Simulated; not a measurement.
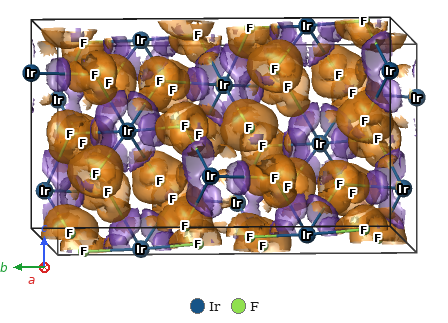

IrF$_{4}$. Deformation density (self-consistent density less superposed neutral spherical atoms): orange surfaces at +0.06 and purple ones at −0.06 e/Å³, in the conventional cell seen at an oblique angle (the regions close to the nuclei are left out). Cores are masked to 0.9 Å (Ir) and 0.6 Å (F).

Space group Fdd2; not relaxed (largest force 0.4 eV/Å); the calculation finds a residual pressure of about −2 GPa at this fixed cell; spin-polarised. It comes out metallic at this level (no Hubbard term), which in such compounds can be an artefact. Net moment 2.0 μB in the 10-atom cell of the calculation; other magnetic orders weren't tried. The cell comes from a database of computed structures, not from a measurement.

Computed with DFT PBEsol, scalar-relativistic, plane waves, PAW.

Core electrons are frozen (PAW), so the fields are smoothed inside the atomic spheres.

```
Ir F
1.0
     9.22883    0.00000    0.00000
     0.00000   -9.73590    0.00000
     0.00000    0.00000   -5.66175
Ir F
8 32
Direct
  0.00000 0.00000 0.74393
  0.50000 0.00000 0.24393
  0.50000 0.50000 0.74393
  0.00000 0.50000 0.24393
  0.25000 0.25000 0.99393
  0.75000 0.25000 0.49393
  0.75000 0.75000 0.99393
  0.25000 0.75000 0.49393
  0.37472 0.16975 0.77234
  0.87472 0.16975 0.27234
  0.87472 0.66975 0.77234
  0.37472 0.66975 0.27234
  0.12528 0.33025 0.77234
  0.62528 0.33025 0.27234
  0.62528 0.83025 0.77234
  0.12528 0.83025 0.27234
  0.62561 0.08111 0.50040
  0.12561 0.08111 0.00040
  0.12561 0.58111 0.50040
  0.62561 0.58111 0.00040
  0.87439 0.41889 0.50040
  0.37439 0.41889 0.00040
  0.37439 0.91889 0.50040
  0.87439 0.91889 0.00040
  0.62439 0.33111 0.75040
  0.12439 0.33111 0.25040
  0.12439 0.83111 0.75040
  0.62439 0.83111 0.25040
  0.87561 0.16889 0.75040
  0.37561 0.16889 0.25040
  0.37561 0.66889 0.75040
  0.87561 0.66889 0.25040
  0.12472 0.08025 0.52234
  0.62472 0.08025 0.02234
  0.62472 0.58025 0.52234
  0.12472 0.58025 0.02234
  0.37528 0.41975 0.52234
  0.87528 0.41975 0.02234
  0.87528 0.91975 0.52234
  0.37528 0.91975 0.02234
```

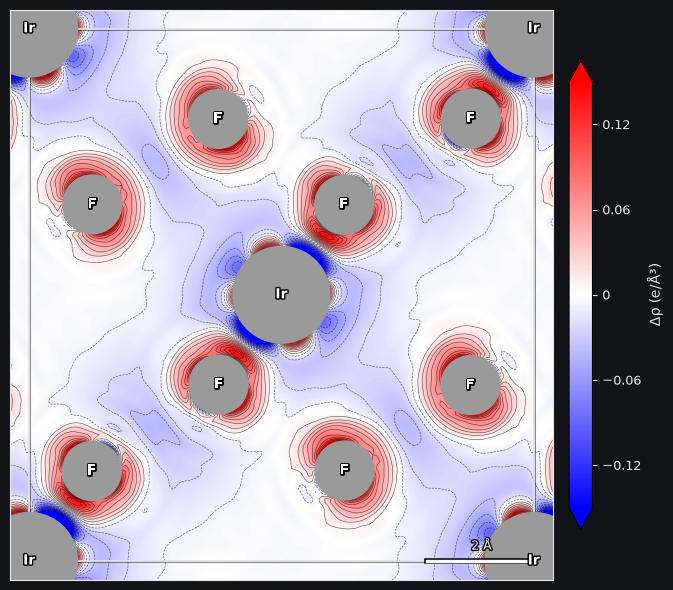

Second picture: a map on the (001) plane of the conventional cell, with grey discs over the atomic cores.

**Describe the bonding charge.**

F–Ir (1.87 Å): Δρ is −0.12 e/Å³ at the midpoint (close to a masked core, so read it with care) (this contact isn't in the plane drawn). Over the whole cell, outside the masked cores, the largest gain, 0.2 e/Å³, lies 0.7 Å from a fluorine nucleus and 1.2 Å from an iridium one, and the largest loss lies at the edge of the masked core of Ir. In all about 0.24 e an atom is rearranged against the free atoms. Bader charges: Ir +2.02 and F −0.51 e.

Cost: the run behind this (10 atoms in its input) needed 2.9 min (wall time) on 2 threads of Arm Neoverse N1, with a peak memory of 0.69 GiB. The command was `dft run input.yaml --threads 2 --pin off --max-ram 4096MiB --backend cpu --events-out ev --progress --plain --runs-dir out`. The host was shared, and the program was a development build.
